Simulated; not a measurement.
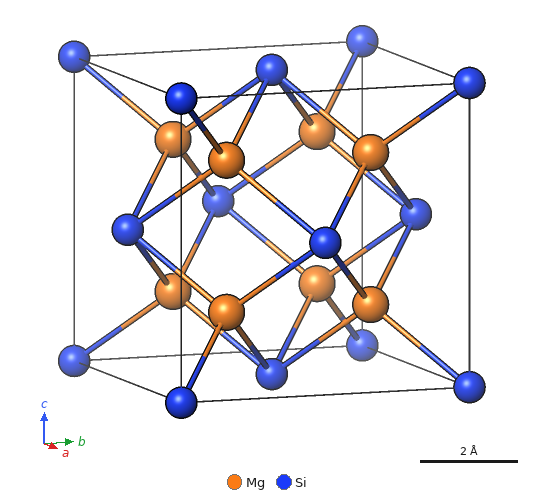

A ball-and-stick rendering, viewed slightly off an axis. The frame is the conventional unit cell; atoms at its boundary are shown with their periodic copies. Cell: a = 6.36 Å, b = 6.36 Å, c = 6.36 Å, α = 90.00°, β = 90.00°, γ = 90.00°.

The initial geometry was a structure as deposited in the Crystallography Open Database. Earlier steps of the study may have refined or changed the cell and positions. The program was used for an electronic-structure calculation on it.

Q: Give a description of the structure.

A: Chemical formula Mg₂Si. The lattice is face-centred cubic and the space group Fm-3m (No. 225). Prototype: antifluorite. It has 12 atoms to the cell (8 Mg, 4 Si). Each Mg is bonded to four Si in a tetrahedral arrangement at about 2.8 Å. Each Si atom is coordinated by eight Mg in a cubic arrangement at about 2.8 Å. The bonds build a three-dimensional framework.

Run with DFT PBE, scalar-relativistic, plane waves, PAW and these settings: an energy cutoff of 420 eV, k-points about 0.17 Å⁻¹ apart, Gaussian smearing of 0.01 eV, no spin polarisation.

Q: Classify it as metallic or gapped, with the value.

A: A semiconductor at this level, with a gap of 0.22 eV, indirect.

Q: What are the atomic charges by Bader's partition?

A: Mg +1.48 e; Si -2.96 e.

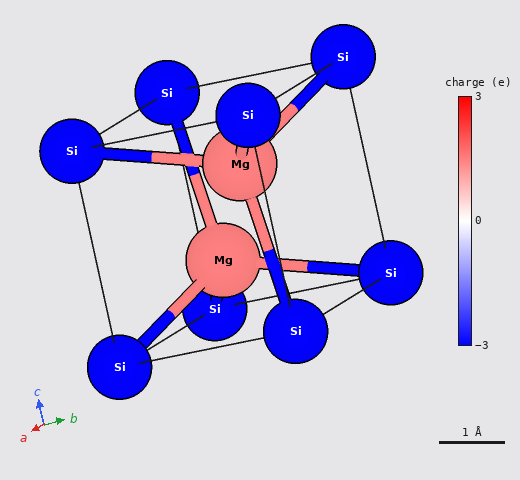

The atoms coloured by those charges. The run's cell of 3 atoms is drawn, so axes and origin can differ from the first picture.

Q: Can this geometry be taken as optimised?

A: Yes. All forces vanish to within 0.01 eV/Å. The pressure is 0.0 GPa, close to zero.

Timing: the PBE single point behind this (3 atoms in its input) needed 41 s of wall time on one thread of Intel Xeon Platinum 8488C (Sapphire Rapids), with a peak memory of 0.4 GiB. Command: `dft run input.yaml --threads 1 --pin off --max-ram 2560MiB --backend cpu --events-out ev --progress --plain --runs-dir out`. The host was shared, so the time is rough. The program was a development build.
